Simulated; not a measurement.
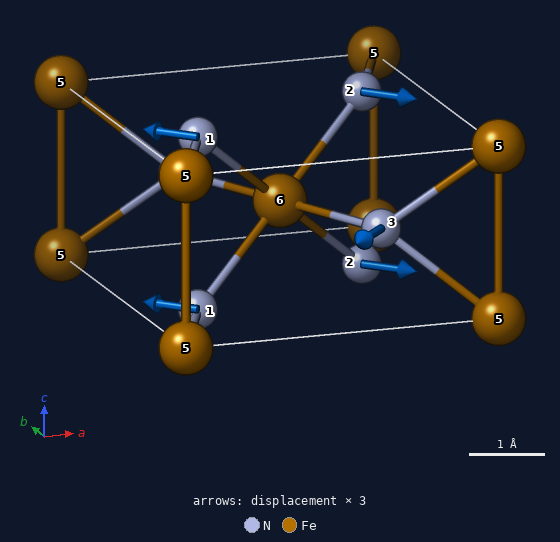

This is a relaxation of a crystal of FeN2 (a generated structure, set up in Pnnm) (coarse preliminary run). The starting structure is drawn; blue arrows show the displacements (the part carried along by the change of the cell is left out), magnified 3 times.

The picture is a ball-and-stick view of the cell of the calculation, seen slightly off an axis.

Case: Os → Fe, Sb → N on all its sites, cell and atoms relaxed.

Level of theory: DFT LDA, scalar-relativistic, plane waves, PAW.

The input:
```yaml
crystal:
  lattice:
    - [4.4601651461, 0.0, 0.0]
    - [0.0, 5.0110359151, 0.0]
    - [0.0, 0.0, 2.4023813683]
  atoms:
    - { symbol: "N", position: [0.1811254042, 0.3577749131, 0.0] }
    - { symbol: "N", position: [0.8188745958, 0.6422250869, 0.0] }
    - { symbol: "N", position: [0.6811254042, 0.1422250869, 0.5] }
    - { symbol: "N", position: [0.3188745958, 0.8577749131, 0.5] }
    - { symbol: Fe, position: [0.0, 0.0, 0.0] }
    - { symbol: Fe, position: [0.5, 0.5, 0.5] }
basis:
  ecutwfc: 420
kpoints:
  mp_grid: { grid: [4, 4, 8] }
hamiltonian:
  xc: lda
scf:
  occupations: { method: gaussian, width: 0.1 }
output:
  forces: true
  stress: true
  eigenvalues: true
relax:
  adjacent_minimum: "off"
  f_tol: 0.05
  max_steps: 60
  cell: { stress_tol: 0.5 }
```

Command:
```bash
dft run input.yaml --threads 1 --pin off --max-ram 2560MiB --backend cpu --events-out ev --progress --plain --runs-dir out
```

Which element moves most?

Answer. Nitrogen: up to 0.28 Å, against 0.00 Å for iron.

What did the optimiser do to the structure, and how much energy did it gain?

Answer. The largest moves relative to the cell, 0.28 Å, are those of N1, N2, N3 and N4. N4 goes along [1 1 0]. Fe stays in place. The volume changes by −19.9 %, with a 4.460 → 3.792 Å (−15.0 %), b 5.011 → 4.527 Å (−9.7 %), c 2.402 → 2.506 Å (+4.3 %). Near-neighbour distances that change, for instance: N1–N2 2.155 → 1.318 Å, Fe5–Fe5 2.402 → 2.506 Å, N1–Fe5 1.966 → 1.894 Å, N1–Fe6 1.993 → 1.929 Å. New near contacts form, among them: N1–N2 (2.15 → 1.32 Å), N3–N4 (2.15 → 1.32 Å). Among the angles between lasting bonds that change: Fe5–N2–Fe6 128.2° → 114.0°, Fe6–N2–Fe6 74.1° → 81.0°. The space group stays Pnnm (No. 58). Over 8 accepted moves (11 points after the start) the energy falls by 875 meV per atom. Largest force component: 0.77 eV/Å at the start, 0.0003 eV/Å at the end. The pressure goes from −48.41 to −0.02 GPa. The line search rejected the trial step at point 4 of the run, counted from 0. At 2 points the geometry stayed and the basis and grid were re-selected for the new cell (energy shift of 2.7 meV per atom at most each time). The run took 75 s on 1 thread of Arm Neoverse V1, with other jobs on the host, peak memory 0.35 GiB.

Limits of the set-up: an element that often carries a moment was run without spin polarisation.
